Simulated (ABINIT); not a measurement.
Positron calculation of BAs (part 1 of 2)

The run: positron calculation of BAs (F-43m, 2 atoms in the cell). Method and program: Kohn-Sham DFT of a periodic cell, LDA, JTH PAW LDA v2.0, no spin polarisation (ABINIT 10.8.3).

The structure derives from an entry of the Crystallography Open Database.

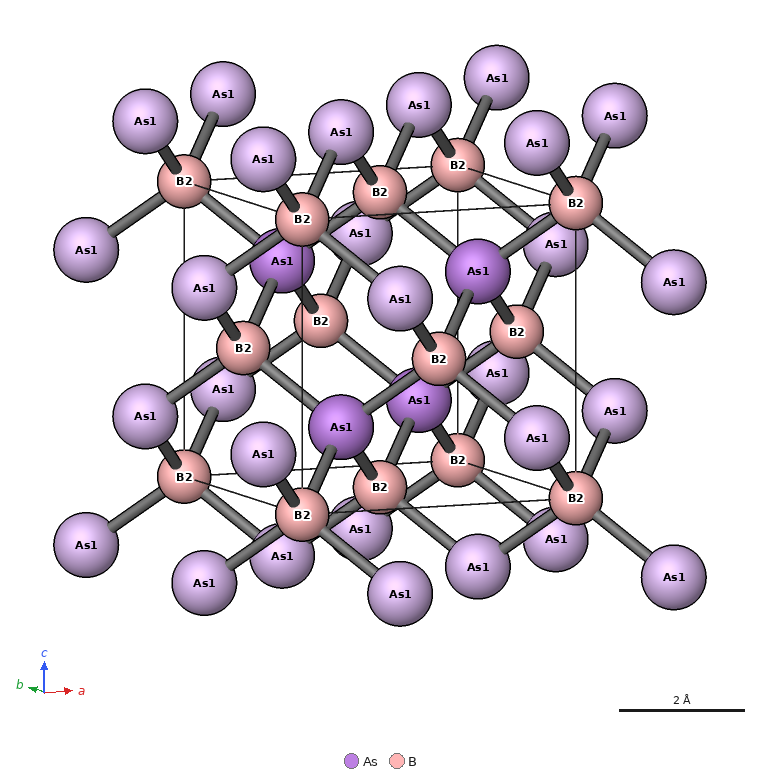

Fig. 1: The structure as given in the input (ball-and-stick view of the cell 4 times as large as that of the calculation, set on its symmetry axes, seen slightly off an axis; neighbours outside the cell are drawn fainter; atoms are numbered from 1 in the order of the input). Near neighbours in the crystal (not all of them lie inside the picture): As has 4 B at 2.07 Å; B has 4 As at 2.07 Å.

**Input**
```
# Datasets
ndtset 2

# Pseudopotentials
pp_dirpath "./"
pseudos "As.LDA_PW-JTH.xml, B.LDA_PW-JTH.xml"

# Structure
acell 6.3832096775 6.3832096775 6.3832096775
rprim
     0.0000000000     0.7071067812     0.7071067812
     0.7071067812     0.0000000000     0.7071067812
     0.7071067812     0.7071067812     0.0000000000
ntypat 2
znucl 33 5
natom 2
typat 1 2
xred
            3/4            3/4            3/4
            0.0            0.0            0.0

# Plane-wave basis
ecut 10.0
pawecutdg 20.0

# Exchange and correlation
ixc 7

# SCF cycle
nstep 80

# Output
iomode 3
prteig 0
prtebands 0
prtwf 0

# Dataset 1: electrons
kptopt1 1
ngkpt1 7 7 7
nshiftk1 1
shiftk1 0.0 0.0 0.0
nband1 13
occopt1 3
tsmear1 0.00183747
tolvrs1 1.0e-10
prtden1 1

# Dataset 2: positron in the electrons' density
positron2 1
ixcpositron2 11
getden2 1
kptopt2 0
nkpt2 1
kpt2 0.0 0.0 0.0
nband2 1
occopt2 2
occ2 1.0
posocc2 1.0
toldfe2 1.0e-9
optforces2 0
optstress2 0
prtden2 0
```

Command:
```bash
abinit run.abi > log 2>&1
```

**What the program printed**
```
.Version 10.8.3 of ABINIT
 DATASET    1 : space group F-4 3 m (#216); Bravais cF (face-center cubic)
================================================================================
 Values of the parameters that define the memory need for DATASET  1.
     intxc =       0    ionmov =       0      iscf =      17    lmnmax =      18
     lnmax =       6     mgfft =      20  mpssoang =       3    mqgrid =    3001
     natom =       2  nloc_mem =       2    nspden =       1   nspinor =       1
    nsppol =       1      nsym =      24    n1xccc =       1    ntypat =       2
    occopt =       3   xclevel =       1
       mpw =         290          nfft =        8000          nkpt =          20
 PAW method is used; the additional fine FFT grid is defined by:
   mgfftf=        27    nfftf =     19683
================================================================================
================================================================================

 DATASET    2 : space group F-4 3 m (#216); Bravais cF (face-center cubic)
================================================================================
 Values of the parameters that define the memory need for DATASET  2.
     intxc =       0    ionmov =       0      iscf =      17    lmnmax =      18
     lnmax =       6     mgfft =      20  mpssoang =       3    mqgrid =    3001
     natom =       2  nloc_mem =       2    nspden =       1   nspinor =       1
    nsppol =       1      nsym =      24    n1xccc =       1    ntypat =       2
    occopt =       2   xclevel =       1
       mpw =         142          nfft =        8000          nkpt =           1
 PAW method is used; the additional fine FFT grid is defined by:
   mgfftf=        27    nfftf =     19683
================================================================================
================================================================================

--------------------------------------------------------------------------------
------------- Echo of variables that govern the present computation ------------
--------------------------------------------------------------------------------
 -outvars: echo values of preprocessed input variables --------
            acell      6.3832096775E+00  6.3832096775E+00  6.3832096775E+00 Bohr
              amu      7.49215900E+01  1.08110000E+01
             ecut      1.00000000E+01 Hartree
           getden1          0
           getden2          1
              ixc           7
      ixcpositron1          1
      ixcpositron2         11
           jdtset        1    2
           kptopt1          1
           kptopt2          0
         kptrlatt        7    0    0      0    7    0      0    0    7
          kptrlen1     4.46824677E+01
          kptrlen2     3.00000000E+01
            natom           2
            nband1         13
            nband2          1
           ndtset           2
            ngfft          20      20      20
          ngfftdg          27      27      27
             nkpt1         20
             nkpt2          1
            nstep          80
             nsym          24
           ntypat           2
           occopt1          3
           occopt2          2
        optforces1          2
        optforces2          0
        optstress1          1
        optstress2          0
        pawecutdg      2.00000000E+01 Hartree
         positron1          0
         positron2          1
           prtden1          1
           prtden2          0
        prtebands           0
           prteig           0
            prtwf           0
            rprim      0.0000000000E+00  7.0710678120E-01  7.0710678120E-01
                       7.0710678120E-01  0.0000000000E+00  7.0710678120E-01
                       7.0710678120E-01  7.0710678120E-01  0.0000000000E+00
           shiftk1     0.00000000E+00  0.00000000E+00  0.00000000E+00
           shiftk2     5.00000000E-01  5.00000000E-01  5.00000000E-01
          spgroup         216
           toldfe1     0.00000000E+00 Hartree
           toldfe2     1.00000000E-09 Hartree
           tolvrs1     1.00000000E-10
           tolvrs2     0.00000000E+00
           tsmear1     1.83747000E-03 Hartree
           tsmear2     1.00000000E-02 Hartree
            typat      1  2
           useylm           1
           xangst      3.5827499977E+00  3.5827499977E+00  3.5827499977E+00
                       0.0000000000E+00  0.0000000000E+00  0.0000000000E+00
            xcart      6.7704162732E+00  6.7704162732E+00  6.7704162732E+00
                       0.0000000000E+00  0.0000000000E+00  0.0000000000E+00
             xred      7.5000000000E-01  7.5000000000E-01  7.5000000000E-01
                       0.0000000000E+00  0.0000000000E+00  0.0000000000E+00
            znucl       33.00000    5.00000

================================================================================

 chkinp: Checking input parameters for consistency, jdtset=   1.

 chkinp: Checking input parameters for consistency, jdtset=   2.

================================================================================
== DATASET  1 ==================================================================

--- !DatasetInfo
iteration_state: {dtset: 1, }
dimensions: {natom: 2, nkpt: 20, mband: 13, nsppol: 1, nspinor: 1, nspden: 1, mpw: 290, }
cutoff_energies: {ecut:  10.0, pawecutdg:  20.0, }
electrons: {nelect:   1.80000000E+01, charge:   0.00000000E+00, occopt:   3.00000000E+00, tsmear:   1.83747000E-03, }
meta: {optdriver: 0, ionmov: 0, optcell: 0, iscf: 17, paral_kgb: 0, }
...

 Exchange-correlation functional for the present dataset will be:
  LDA: Perdew-Wang 92 LSD fit to Ceperley-Alder data - ixc=7
  J.P.Perdew and Y.Wang, PRB 45, 13244 (1992)

 Real(R)+Recip(G) space primitive vectors, cartesian coordinates (Bohr,Bohr^-1):
 R(1)=  0.0000000  4.5136108  4.5136108  G(1)= -0.1107761  0.1107761  0.1107761
 R(2)=  4.5136108  0.0000000  4.5136108  G(2)=  0.1107761 -0.1107761  0.1107761
 R(3)=  4.5136108  4.5136108  0.0000000  G(3)=  0.1107761  0.1107761 -0.1107761
 Unit cell volume ucvol=  1.8390873E+02 bohr^3
 Angles (23,13,12)=  6.00000000E+01  6.00000000E+01  6.00000000E+01 degrees

 Coarse grid specifications (used for wave-functions):

 getcut: wavevector=  0.0000  0.0000  0.0000  ngfft=  20  20  20
         ecut(hartree)=     10.000   => boxcut(ratio)=   2.20103

 getcut : COMMENT -
  Note that boxcut > 2.2 ; recall that boxcut=Gcut(box)/Gcut(sphere) = 2
  is sufficient for exact treatment of convolution.
  Such a large boxcut is a waste : you could raise ecut
  e.g. ecut=   12.111321 Hartrees makes boxcut=2

 Fine grid specifications (used for densities):

 getcut: wavevector=  0.0000  0.0000  0.0000  ngfft=  27  27  27
         ecut(hartree)=     20.000   => boxcut(ratio)=   2.02626

--- Pseudopotential description ------------------------------------------------
- pspini: atom type   1  psp file is ./As.LDA_PW-JTH.xml
 Pseudopotential format is: paw10
 basis_size (lnmax)=  6 (lmn_size= 18), orbitals=   0   0   1   1   2   2
 Spheres core radius: rc_sph= 2.10391912
 Shapefunction is BESSEL type: shapef(r,l)=aa(1,l)*jl(q(1,l)*r)+aa(2,l)*jl(q(2,l)*r)
 Radius for shape functions =  1.70360438
 Compensation charge density is not taken into account in XC energy/potential

- pspini: atom type   2  psp file is ./B.LDA_PW-JTH.xml
 Pseudopotential format is: paw10
 basis_size (lnmax)=  4 (lmn_size=  8), orbitals=   0   0   1   1
 Spheres core radius: rc_sph= 1.70616958
 Shapefunction is SIN type: shapef(r)=[sin(pi*r/rshp)/(pi*r/rshp)]**2
 Radius for shape functions =  1.40269776
 Compensation charge density is not taken into account in XC energy/potential

   4.70869605E+02                                ecore*ucvol(ha*bohr**3)
--------------------------------------------------------------------------------

================================================================================

--- !BeginCycle
iteration_state: {dtset: 1, }
solver: {iscf: 17, nstep: 80, nline: 4, wfoptalg: 10, }
tolerances: {tolvrs: 1.00E-10, }
...

     iter   Etot(hartree)      deltaE(h)  residm     nres2
 ETOT  1  -116.91099454754    -1.169E+02 2.377E-01 2.552E+00
 ETOT  2  -117.01146547435    -1.005E-01 2.873E-03 2.704E-01
 ETOT  3  -117.00883040345     2.635E-03 3.982E-04 3.294E-02
 ETOT  4  -117.00861945333     2.110E-04 6.290E-05 8.971E-04
 ETOT  5  -117.00862708427    -7.631E-06 2.039E-06 1.261E-04
 ETOT  6  -117.00862758560    -5.013E-07 2.519E-07 6.116E-06
 ETOT  7  -117.00862758778    -2.184E-09 2.086E-08 2.157E-07
 ETOT  8  -117.00862759001    -2.231E-09 5.258E-09 2.658E-09
 ETOT  9  -117.00862759002    -1.947E-12 4.236E-10 1.334E-10
 ETOT 10  -117.00862759002    -2.160E-12 1.121E-10 7.548E-12

 At SCF step   10       nres2   =  7.55E-12 < tolvrs=  1.00E-10 =>converged.

 Cartesian components of stress tensor (hartree/bohr^3)
  sigma(1 1)=  3.76531583E-04  sigma(3 2)=  0.00000000E+00
  sigma(2 2)=  3.76531583E-04  sigma(3 1)=  0.00000000E+00
  sigma(3 3)=  3.76531583E-04  sigma(2 1)=  0.00000000E+00

--- !ResultsGS
iteration_state: {dtset: 1, }
comment   : Summary of ground state results
lattice_vectors:
- [  0.0000000,   4.5136108,   4.5136108, ]
- [  4.5136108,   0.0000000,   4.5136108, ]
- [  4.5136108,   4.5136108,   0.0000000, ]
lattice_lengths: [   6.38321,    6.38321,    6.38321, ]
lattice_angles: [ 60.000,  60.000,  60.000, ] # degrees, (23, 13, 12)
lattice_volume:   1.8390873E+02
convergence: {deltae: -2.160E-12, res2:  7.548E-12, residm:  1.121E-10, diffor: null, }
etotal    :  -1.17008628E+02
entropy   :   0.00000000E+00
fermie    :   2.77591125E-01
cartesian_stress_tensor: # hartree/bohr^3
- [  3.76531583E-04,   0.00000000E+00,   0.00000000E+00, ]
- [  0.00000000E+00,   3.76531583E-04,   0.00000000E+00, ]
- [  0.00000000E+00,   0.00000000E+00,   3.76531583E-04, ]
pressure_GPa:  -1.1078E+01
xred      :
- [  7.5000E-01,   7.5000E-01,   7.5000E-01, As]
- [  0.0000E+00,   0.0000E+00,   0.0000E+00,  B]
cartesian_forces: # hartree/bohr
- [ -1.19312245E-28,  -2.98280613E-29,   1.19312245E-28, ]
- [  1.19312245E-28,   2.98280613E-29,  -1.19312245E-28, ]
force_length_stats: {min:   1.71349167E-28, max:   1.71349167E-28, mean:   1.71349167E-28, }
...

 Integrated electronic density in atomic spheres:
 ------------------------------------------------
 Atom  Sphere_radius  Integrated_density
    1        2.10392         12.80120427
    2        1.70617          1.75369165

================================================================================

 ----iterations are completed or convergence reached----

 Mean square residual over all n,k,spin=   72.671E-14; max=  11.210E-11
 reduced coordinates (array xred) for    2 atoms
       0.750000000000      0.750000000000      0.750000000000
       0.000000000000      0.000000000000      0.000000000000
 rms dE/dt=  7.7730E-28; max dE/dt=  1.3463E-27; dE/dt below (all hartree)
    1       0.000000000000     -0.000000000000      0.000000000000
    2       0.000000000000     -0.000000000000     -0.000000000000
```
